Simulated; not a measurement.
**Energy of Ba along a strain of the cell**

System: Ba (1 atom in the cell).
Method: Kohn-Sham DFT of a periodic cell, PBEsol, all-electron LAPW, scalar-relativistic, no spin polarisation.

The 5 runs differ only in the geometry, by a strain of the cell at fixed fractional positions. Against run 3, the strain is εxy = η. The structure derives from an entry of the Crystallography Open Database.

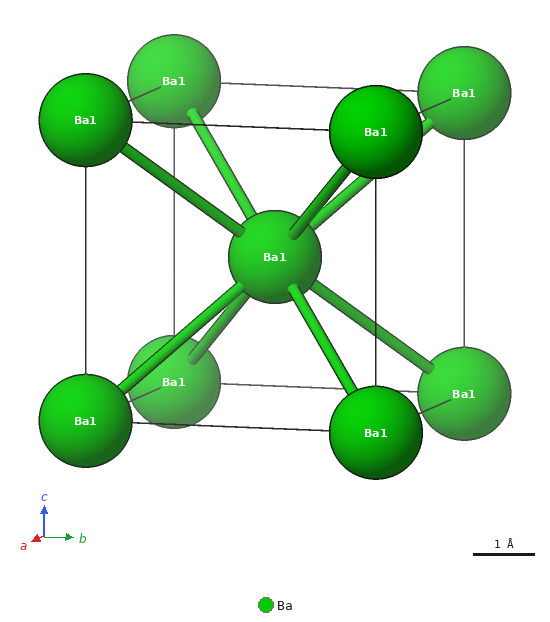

Figure 1. The structure of run 3 (ball-and-stick view of the cell 2 times as large as that of the calculation, set on its symmetry axes, seen slightly off an axis; atoms are numbered from 1 in the order of the input).

## Input of run 3
```yaml
crystal:
  lattice:
    - [-2.5065, 2.5065, 2.5065]
    - [2.5065, -2.5065, 2.5065]
    - [2.5065, 2.5065, -2.5065]
  atoms:
    - { symbol: Ba, position: [0.0, 0.0, 0.0] }
kpoints:
  mp_grid: { grid: [8, 8, 8] }
scf:
  occupations: { method: fermi_dirac, width: 0.05 }
hamiltonian:
  xc: pbesol
  pseudopotentials: { kind: all_electron, lapw: { basis_error: 0.001 } }
output:
  forces: true
  stress: true
  eigenvalues: true
```

Command:
```bash
dft run input.yaml --threads 1 --pin off --max-ram 3072MiB --backend cpu --events-out ev --progress --plain --runs-dir out
```

Run 2 differs from it as follows:
```diff
-    - [-2.5065, 2.5065, 2.5065]
-    - [2.5065, -2.5065, 2.5065]
-    - [2.5065, 2.5065, -2.5065]
+    - [-2.531565, 2.531565, 2.5065]
+    - [2.531565, -2.531565, 2.5065]
+    - [2.481435, 2.481435, -2.5065]
```

## Results, with one run withheld

| run | strain parameter η (%) | free energy per atom, from the lowest run given (meV) | pressure (GPa) |
| --- | --- | --- | --- |
| 1 | −2.0000 | 3.22 | −0.70 |
| 2 | −1.0000 | ? | ? |
| 3 | 0.0000 | 0.00 | −0.71 |
| 4 | 1.0000 | 0.81 | −0.71 |
| 5 | 2.0000 | 3.22 | −0.70 |

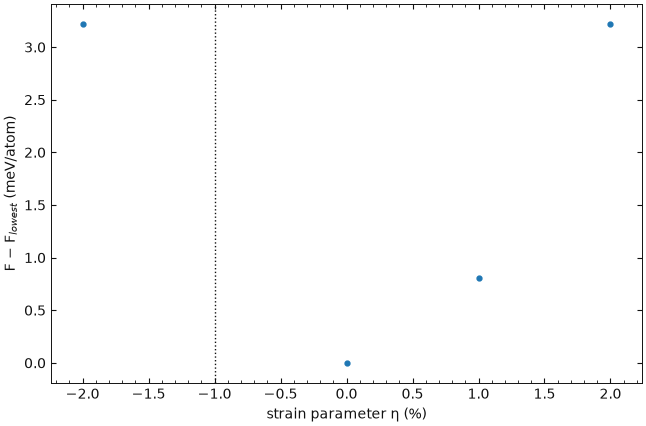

Figure 2. Free energy per atom of the runs given; the dotted line marks run 2.

Estimate the energy of run 2 from the others.

A quadratic polynomial in the coordinate, fitted to the 4 runs given, misses them by under 0.01 meV per atom. With x = η − 0.2500, it reads F = 0.052557 + 0.40264 x + 0.80455 x² (meV per atom). At run 2 it gives 0.81 meV per atom, and the run itself gives 0.81. The fit has its minimum at η = −0.0002 %.

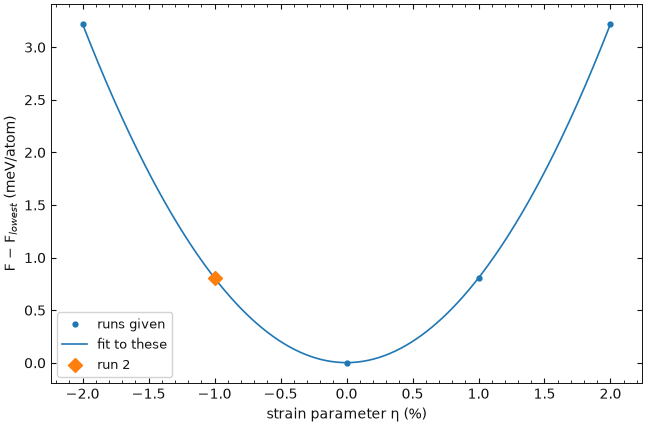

Figure 3. The fit and the withheld run.

## Output, shortened to warnings, some set-up lines, iterations and results (run 2)
```
Basis set: ecut = 75.432746757666 eV, 87 PW (Γ), exchange–correlation at level 2
Symmetry: 8 space group operations
k-points: 95 of 512
Initial density: superposition of atomic densities (chi_scale 0.1, normalization cell)
[...]
SCF iter   1: F=—  HF=-221285.373259 eV  |F-HF|=—  |Δ(HF+E_count)|=         —  Δρ=2.07e-3  dr2=3.80e-3  ethr=1.88e-5  ⟨swp⟩=6.6  Hψ=10605  notcnv=0
SCF iter   2: F=—  HF=-221285.375623 eV  |F-HF|=—  |Δ(HF+E_count)|=   2.36e-3  Δρ=1.11e-3  dr2=1.11e-3  ethr=1.88e-5  ⟨swp⟩=2.0  Hψ=4401  notcnv=0
SCF iter   3: F=—  HF=-221285.376898 eV  |F-HF|=—  |Δ(HF+E_count)|=   1.27e-3  Δρ=9.92e-5  dr2=1.06e-5  ethr=5.33e-8  ⟨swp⟩=2.2  Hψ=7215  notcnv=0
SCF iter   4: F=—  HF=-221285.376872 eV  |F-HF|=—  |Δ(HF+E_count)|=   2.59e-5  Δρ=2.18e-5  dr2=5.30e-7  ethr=5.29e-8  ⟨swp⟩=2.0  Hψ=4398  notcnv=0
SCF iter   5: F=-221285.376873 eV  HF=-221285.376873 eV  |F-HF|=1.63e-9  |Δ(HF+E_count)|=   1.56e-7  Δρ=1.05e-6  dr2=1.73e-9  ethr=2.65e-9  ⟨swp⟩=2.4  Hψ=4437  notcnv=0
SCF 1 converged in 5 iterations: F = -221285.376873 eV  dr2 = 1.73e-9
SCF converged after 5 iterations
Free energy (F): -221285.376873 eV
Harris-Foulkes:  -221285.376873 eV  (|F-HF|=1.63e-9)
Internal energy: -221285.368752 eV  (E = F + TS)
E sigma→0 (E₀):  -221285.372812 eV
Entropy (-TS):   -0.008120 eV (-8.120 meV/atom)
Fermi energy:    7.550007 eV
--- Per-component energies (eV) ---
  E_band       = -837.999396
  E_kinetic    = 235765.299883
  E_xc         = -5304.416926
  E_electrostatic = -451746.251709  (all electrons and nuclei)
  E_smearing   = -0.008120  (= −TS)
  E_closure    = 0.000000  (closes the sum)
  E_atoms      = -221283.258438  (free atoms, spherical and without spin; not in F)
  Σ components = -221285.376873   (vs F -221285.376873, Δ=0.00e0)
  Basis errors (estimates in eV, not in F): energy 3.5e-4 per atom: plane waves 3.3e-4 (1.7e-4 summed), levels above the bands 3.1e-29, relativity 1.6e-9, radial functions 2.8e-5, core shells 4.0e-7; eigenvalues (radial functions only) 1.3e-6; not estimated: angular momenta, meshes, grids; target …
--- Forces (eV/Å), atoms counted from 1 ---
  atom   1  Ba     0.00000000     0.00000000    -0.00000000
  max |Σ_I F_I| component: 1.23e-32 eV/Å
--- Stress (GPa, compression-positive) ---
       -0.709457       0.211645       0.000000
        0.211645      -0.709457       0.000000
        0.000000       0.000000      -0.703313
  P = ⅓ Tr σ = -0.7074 GPa (-7.074 kbar)
```

Time and hardware: 5 timed runs behind this (PBEsol single point) needed 1.4 to 3.6 s of wall time each (median 3.6 s), on one thread of Arm Neoverse V2. The hosts were shared, and the program was a development build.
